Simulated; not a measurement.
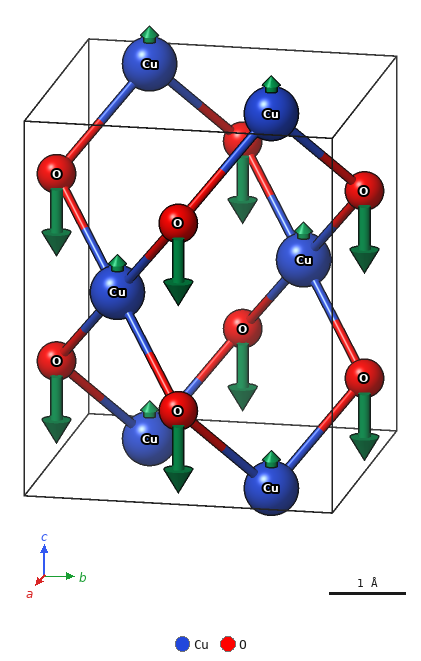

Phonons of a crystal of CuO, at the zone centre. The optical levels lie at 163 (×2), 277, 293 (×2), 452 (×2), 475, 494 cm⁻¹. One mode is drawn. Displacements are drawn as green arrows; their common scale and sign are arbitrary. Style: ball-and-stick. Shown: the conventional cell (2 times the calculation's cell), slightly off an axis. Lengths and directions refer to the drawn axes.

Method: DFT PBE+U, scalar-relativistic, plane waves, PAW. Set-up: plane-wave cutoff 420 eV; k-point mesh 14 × 14 × 8; occupations fermi dirac; smearing width 0.15 eV; U Cu 4.0 eV; no spin polarisation.

The frequencies depend somewhat on the k-mesh and the smearing.

Which of these frequencies is the drawn mode's?

Answer. The level at 494 cm⁻¹. This is the B₁u mode, the highest optical level, infrared-active by symmetry. The O sublattice moves against the Cu sublattice, along c; the kinetic energy is shared as O 80 %, Cu 20 %. In this calculation the crystal has no gap, so free carriers would screen its infrared response.

Timing: the PBE+U phonon run behind this needed 14 min of wall time on 2 threads of Arm Neoverse V1, with a peak memory of 3.7 GiB. Command: `dft run input.yaml --threads 2 --pin off --max-ram 7168MiB --backend cpu --events-out ev --progress --plain --runs-dir out`. The host was shared, and the program was a development build.
